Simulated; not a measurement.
Consider MnB2.

Input

```
crystal:
  lattice:
    - [3.0590558023, 0.0, 0.0]
    - [-1.5295279012, 2.6492200364, 0.0]
    - [0.0, 0.0, 2.825951288]
  atoms:
    - { symbol: Mn, position: [0.0, 0.0, 0.0], spin: 1.81 }
    - { symbol: B, position: [0.3333333333, 0.6666666667, 0.5] }
    - { symbol: B, position: [0.6666666667, 0.3333333333, 0.5] }
basis:
  ecutwfc: 420
kpoints:
  mp_grid: { grid: [18, 18, 14] }
hamiltonian:
  xc: pbesol
scf:
  occupations: { method: gaussian, width: 0.1 }
output:
  forces: true
  stress: true
  eigenvalues: true
  populations: true
  write_density: true
  write_potential: true
  elf: true
  volumetric_format: npy
magnetization:
  spin_polarized: true
relax:
  adjacent_minimum: "off"
  f_tol: 0.008
  max_steps: 40
  cell: { stress_tol: 0.015, fix: [a, b, gamma] }
```

Command:

```sh
dft run input.yaml --threads 1 --pin off --max-ram 1331MiB --backend cpu --events-out ev --progress --plain --runs-dir out
```

Below, planes, directions and counts refer to the conventional cell (a = 3.06 Å, b = 3.06 Å, c = 2.82 Å, α = 90.00°, β = 90.00°, γ = 120.00°).

The fields are those of the relaxed geometry.

Space group P6/mmm; changed on purpose from its base cell (biaxial strain in the a-b plane, c and atoms relaxed: +3.0 %); computed pressure about −13 GPa in this cell; spin-polarised.

Computed with DFT PBEsol, scalar-relativistic, plane waves, PAW.

Question: Predict the valence pseudo-density, electron localisation function and spin density between the atoms.

Answer: B–B (1.77 Å): ρ at the midpoint is about 0.77 e/Å³; the ELF peaks at about 0.85 between the atoms.
Mn–B (2.26 Å): ρ is about 0.42 e/Å³ halfway; the ELF peaks at about 0.60 in the valence shell of B, 0.8 Å from its nucleus, and is about 0.30 at the midpoint.
The spin density sits on Mn: +1.6 μB in one cell of 3 atoms: parallel moments, as they must be, since the calculation's own cell holds one magnetic site. The cell of the calculation (3 atoms) carries 1.7 μB of net spin moment.

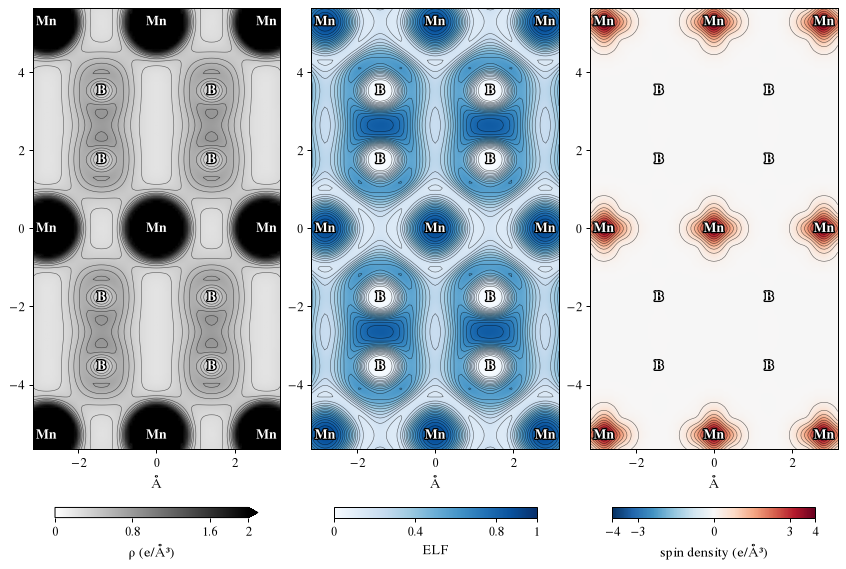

Computed valence pseudo-density, electron localisation function and spin density on the (110) plane of the conventional cell, in this order. 

The density is the valence pseudo-density of a PAW calculation; it isn't the true density close to the nuclei.

Time and hardware: the PBEsol cell relaxation behind this (3 atoms in its input) needed 40 s of wall time on one thread (processor not recorded). The program was a development build.
